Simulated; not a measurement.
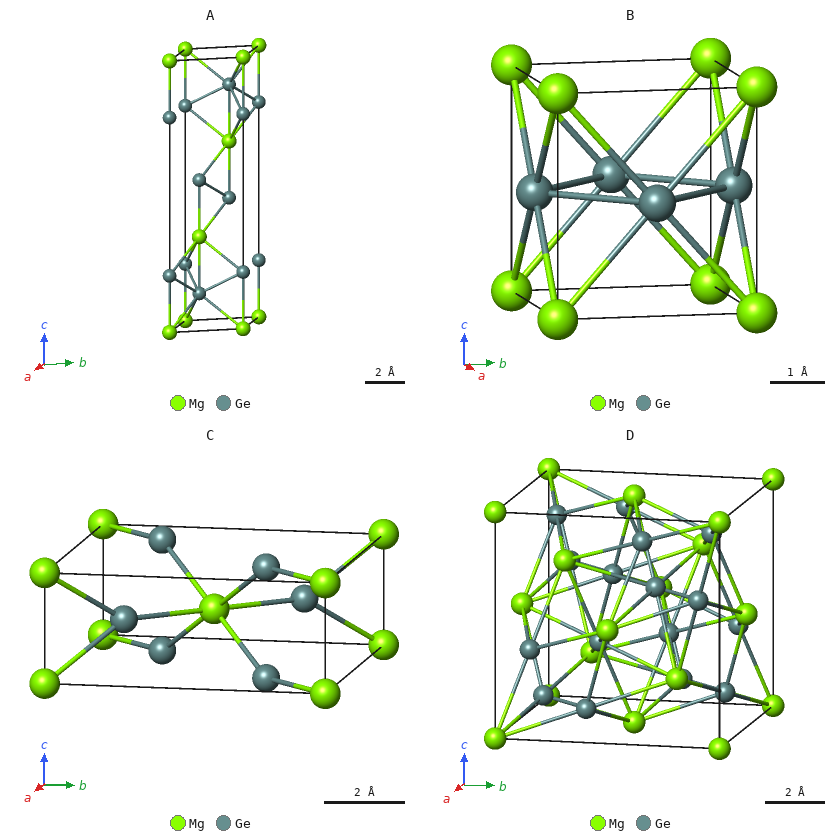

Four structures of MgGe$_{2}$, each relaxed to rest (conventional cells in solid outline, small ones repeated, each panel with its own scale). Method: DFT PBE, scalar-relativistic, plane waves, PAW, without spin polarisation.

**What are the structures shown?**

A: 9 atoms a cell on a rhombohedral (trigonal R) lattice, R-3m; B: 3 atoms a cell on a primitive tetragonal lattice, P4/mmm; C: 6 atoms a cell on a primitive tetragonal lattice, P4_2/mnm; D: cubic Laves phase (C15, MgCu₂ type), Fd-3m.

**Rank them by energy, lowest first.**

A, then B (+99 meV/atom), D (+171 meV/atom) and C (+479 meV/atom), energies at zero smearing.

**Collect the results in a table.**

| panel | structure | E − E(lowest) (meV/atom) | volume (Å³/atom) | gap (eV) |
| --- | --- | --- | --- | --- |
| A | R-3m | 0 | 21.5 | metal |
| B | P4/mmm | 99 | 21.3 | metal |
| D | Fd-3m | 171 | 20.6 | metal |
| C | P4_2/mnm | 479 | 24.7 | metal |

Some of these may be structure types tried for this composition rather than known phases, and the most stable form need not be among them. Gaps are taken on the k-mesh, the band path or extra points of each run.

Wall times: PBE single point (6 atoms), 51 s; PBE cell relaxation (3 runs, 3 to 6 atoms), 50 s to 3.7 min each. They ran on one thread of various Arm Neoverse and Intel Xeon processors (where recorded). This isn't a like-for-like benchmark. Some hosts were shared, so the times are rough. The program was a development build.
